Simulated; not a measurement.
LuSe

Input file:

```
crystal:
  lattice:
    - [0.0, 2.788, 2.788]
    - [2.788, 0.0, 2.788]
    - [2.788, 2.788, 0.0]
  atoms:
    - { symbol: Lu, position: [0.0, 0.0, 0.0] }
    - { symbol: Se, position: [0.5, 0.5, 0.5] }
hamiltonian:
  xc: pbesol
  pseudopotentials: { kind: paw }
kpoints:
  mp_grid: { grid: [8, 8, 8] }
scf:
  occupations: { method: fermi_dirac, width: 0.05 }
output:
  forces: true
  stress: true
  eigenvalues: true
  write_density: true
  write_potential: true
  elf: true
  volumetric_format: npy
relax:
  f_tol: 0.01
  max_steps: 40
  cell: { stress_tol: 0.05 }
```

Launched as:

```sh
dft run input.yaml --threads 2 --pin off --max-ram 5632MiB --backend cpu --events-out ev --progress --plain --runs-dir out
```

Below, planes, directions and counts refer to the conventional cell (a = 5.55 Å, b = 5.55 Å, c = 5.55 Å, α = 90.00°, β = 90.00°, γ = 90.00°).

The fields are those of the run's last geometry, not of the input's.

Space group Fm-3m.

Theory: Kohn-Sham DFT of a periodic cell, PBEsol, built-in PAW.

In a PAW calculation such maps are meaningful between the atoms, not at the nuclei.

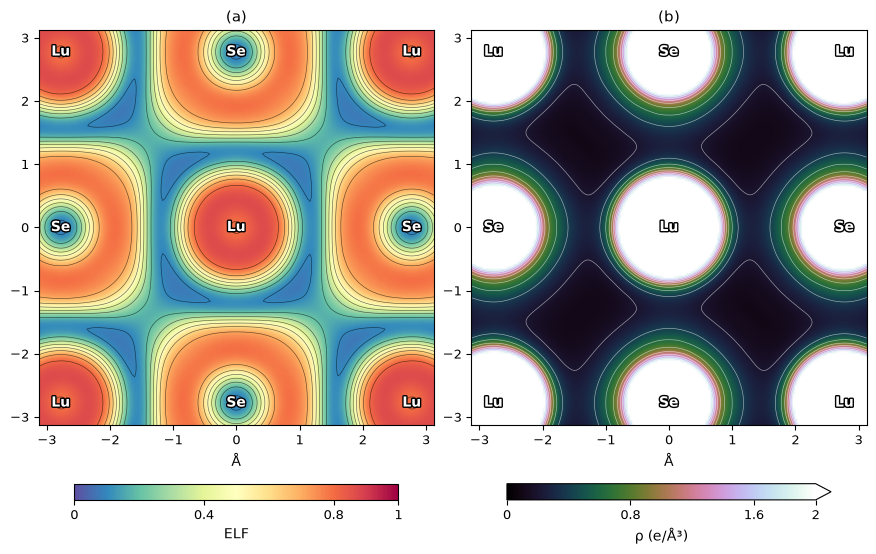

Figure 1. (a) electron localisation function; (b) valence charge density (pseudo) on the (010) plane of the conventional cell.

### What do the fields say about this system?

The plane passes through Lu and Se nuclei.
Lu–Se (2.78 Å): the density is about 0.28 e/Å³ at the midpoint; the ELF is about 0.25 at the midpoint: no shared electron pair shows on this line.
Between the atoms the lowest density in this plane is 0.09 e/Å³.
The features right at Lu lie inside the PAW spheres, where the map follows smoothed inner orbitals and isn't to be read closely.

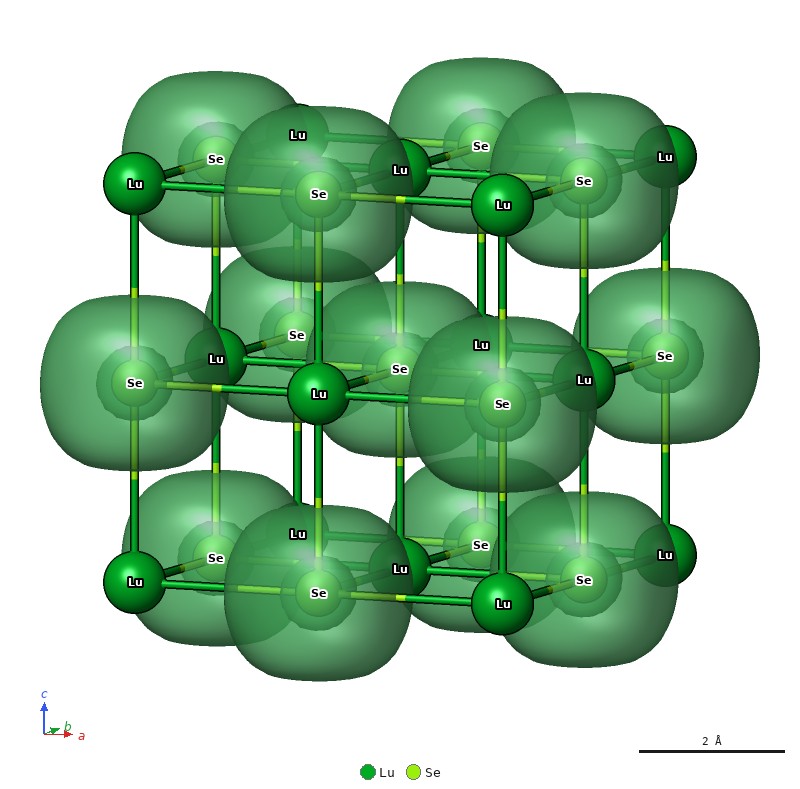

Figure 2. Isosurface of the ELF at 0.6 (green), seen slightly off an axis. Core shells and regions of very low density are left out. Sticks mark near contacts.

### Identify the bonds, lone pairs and shells in this picture.

The ELF exceeds this value in four regions wrapped around Se (the valence shell of each), counted in one cell of 8 atoms. Any copies at cell faces, edges or corners count once.

### Does the calculation make it a metal, or give it a gap?

It has no gap at the Fermi level in this calculation.

Cost: the PBEsol cell relaxation behind this (2 atoms in its input) needed 6.3 s (wall time) on 2 threads of Arm Neoverse V1, with a peak memory of 0.35 GiB. The host was shared, so the time is rough. The program was a development build.
